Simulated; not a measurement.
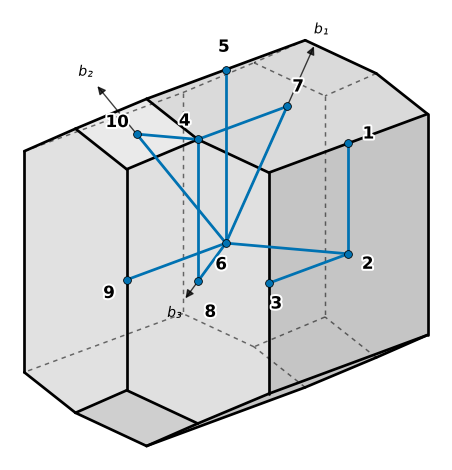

For Al₂GaN₃, the end point of a relaxation with the program, DFT PBE, scalar-relativistic, plane waves, PAW: the first Brillouin zone of a body-centred orthorhombic lattice (oI; extended symbol oI3) is drawn with its special points numbered. The drawing is computed from the coordinates (standard cell, symmetry found to 0.002 Å).

a = 3.149 Å, b = 9.443 Å, c = 4.448 Å, α = 90.00°, β = 90.00°, γ = 90.00°.

Labels and path follow the convention of Hinuma et al. (2017), as computed by seekpath; the arrows show the directions of the reciprocal primitive vectors b₁, b₂, b₃, in which coordinates are given.

Which special point is each number?

Answer.
| no. | label | coordinates |
| --- | --- | --- |
| 1 | G₀ | (0.695, −0.305, 0.305) |
| 2 | X | (1/2, −1/2, 1/2) |
| 3 | F₀ | (0.278, −0.278, 0.722) |
| 4 | W | (1/4, 1/4, 1/4) |
| 5 | Λ₀ | (0.305, 0.305, −0.305) |
| 6 | Γ | (0, 0, 0) |
| 7 | S | (1/2, 0, 0) |
| 8 | T | (0, 0, 1/2) |
| 9 | Σ₀ | (−0.278, 0.278, 0.278) |
| 10 | R | (0, 1/2, 0) |

The PBE cell relaxation behind this (6 atoms in its input) took 61 s of wall time on one thread of Intel Xeon 6975P-C (Granite Rapids), with a peak memory of 0.59 GiB. The host was shared, so the time is rough. The program was a development build.
